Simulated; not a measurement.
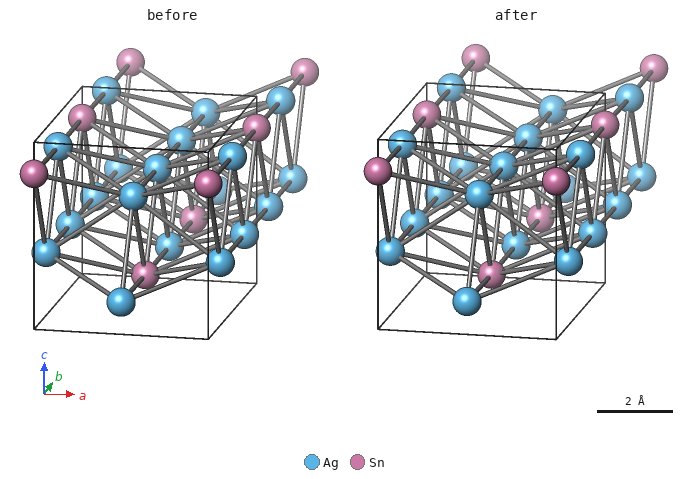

The structure of a crystal of Ag3Sn (set up in Pmmn) before (left) and after (right) a relaxation, at one scale.

Style: ball-and-stick. Shown: the cell of the calculation, repeated 1 × 2 × 1 with one cell outlined, slightly off an axis.

The calculation used an electronic-structure code, DFT PBE, scalar-relativistic, plane waves, PAW. (plane-wave cutoff 420 eV; k-point mesh 8 × 6 × 8; occupations gaussian; smearing width 0.1 eV; no spin polarisation; cell and atoms relaxed; force threshold 0.005 eV/Å; at most 80 steps)

Summarise the run.

The largest moves relative to the cell, 0.010 Å, are those of Ag atoms. By element the largest moves are Ag 0.010 Å, Sn 0.009 Å. The drawn cell changes as follows: a 4.780 → 4.888 Å (+2.2 %), b 5.968 → 6.042 Å (+1.2 %), c 5.184 → 5.261 Å (+1.5 %); the volume changes by +5.1 %. Near-neighbour distances that change, for instance: Ag–Sn 2.973 → 3.032 Å, Ag–Ag 2.928 → 2.985 Å, Ag–Ag 2.944 → 3.001 Å, Ag–Sn 2.949 → 3.006 Å. The space group stays Pmmn (No. 59). After 3 accepted moves (5 points after the start) the energy has fallen by 12.5 meV per atom. The largest force component goes from 0.032 to 0.0023 eV/Å. The pressure goes from 4.43 to −0.01 GPa. The line search rejected the trial step at point 1 of the run, counted from 0. At 1 point the geometry stayed and the basis and grid were re-selected for the new cell (energy shift of 0.3 meV per atom at most each time).

Run time: a run of the PBE cell relaxation behind this (8 atoms in its input) took 11 min of wall time on 2 threads of Intel Xeon at 2.5 GHz (Skylake/Cascade Lake), with a peak memory of 1.1 GiB. Launch command: `dft run input.yaml --threads 2 --pin off --max-ram 5120MiB --backend cpu --events-out ev --progress --plain --runs-dir out`. The host was shared with other jobs. The program was a development build.
